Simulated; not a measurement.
## Electronic structure of PrSb in real space

The calculation's input:

```
crystal:
  lattice:
    - [0.0, 3.1805, 3.1805]
    - [3.1805, 0.0, 3.1805]
    - [3.1805, 3.1805, 0.0]
  atoms:
    - { symbol: Pr, position: [0.0, 0.0, 0.0], spin: 2.0 }
    - { symbol: Sb, position: [0.5, 0.5, 0.5] }
hamiltonian:
  xc: pbesol
  pseudopotentials: { kind: paw }
  dispersion: d4
magnetization:
  spin_polarized: true
kpoints:
  mp_grid: { grid: [7, 7, 7] }
scf:
  occupations: { method: fermi_dirac, width: 0.05 }
output:
  forces: true
  stress: true
  write_density: true
  write_potential: true
  elf: true
  volumetric_format: npy
relax:
  f_tol: 0.01
  max_steps: 40
  cell: { stress_tol: 0.05 }
```

Run with:

```sh
dft run input.yaml --threads 2 --pin off --max-ram 5120MiB --backend cpu --events-out ev --progress --plain --runs-dir out
```

Below, planes, directions and counts refer to the conventional cell (a = 6.25 Å, b = 6.25 Å, c = 6.25 Å, α = 90.00°, β = 90.00°, γ = 90.00°).

The fields are those of the relaxed geometry.

Space group Fm-3m; the SCF solution may not be the lowest one; no Hubbard U on the f states and no spin–orbit coupling; spin-polarised.

All numbers below come from Kohn-Sham DFT of a periodic cell, PBEsol with D4, built-in PAW.

In a PAW calculation such maps are meaningful between the atoms, not at the nuclei.

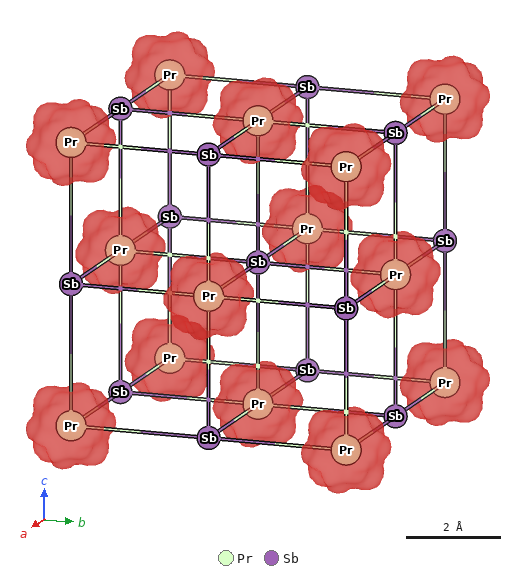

Figure 1. Isosurface of the magnetisation density (up minus down) at +0.1 e/Å³ (red), seen slightly off an axis. Sticks mark near contacts.

Which atoms carry the moments, and with what signs?

The spin density sits on Pr: +2.0 μB (×4) in one cell of 8 atoms, with smaller moments on Sb (up to −0.08 μB): parallel moments, as they must be, since the calculation's own cell holds one magnetic site. The cell of the calculation (2 atoms) carries 2.0 μB of net spin moment.

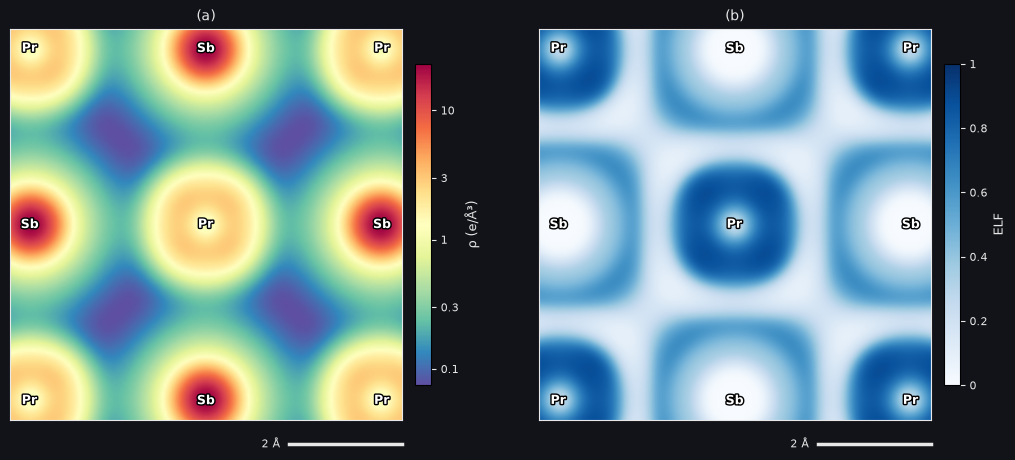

Figure 2. (a) valence charge density (pseudo); (b) ELF on the (100) plane of the conventional cell.

What do the fields say about this system?

The plane passes through Pr and Sb nuclei. Pr–Sb (3.12 Å): ρ is about 0.23 e/Å³ halfway; the ELF peaks at about 0.55 in the valence shell of Sb, 1.3 Å from its nucleus, and drops to about 0.20 between the two atoms (no localised pair shows between them). Between the atoms the lowest density in this plane is 0.07 e/Å³. The features right at Pr lie inside the PAW spheres, where the map follows smoothed inner orbitals and isn't to be read closely.

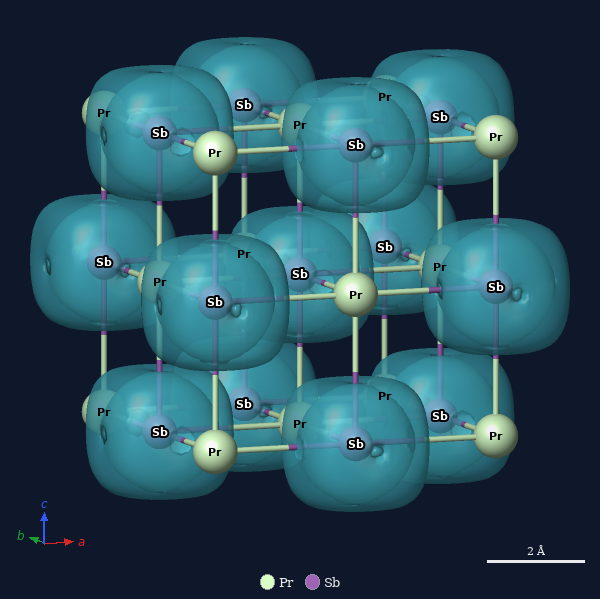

Figure 3. Isosurface of the ELF at 0.55 (cyan), seen slightly off an axis. Core shells and regions of very low density are left out. Sticks mark near contacts.

What do the ELF domains correspond to?

At this value the surface marks out four regions wrapped around Sb (the valence shell of each), counted in one cell of 8 atoms. Any copies at cell faces, edges or corners count once.

The PBEsol+D4 cell relaxation behind this (2 atoms in its input) took 9.3 s on 2 threads of AMD EPYC 7B13 (Zen 3), with a peak memory of 0.47 GiB. The host was shared with other jobs. The program was a development build.
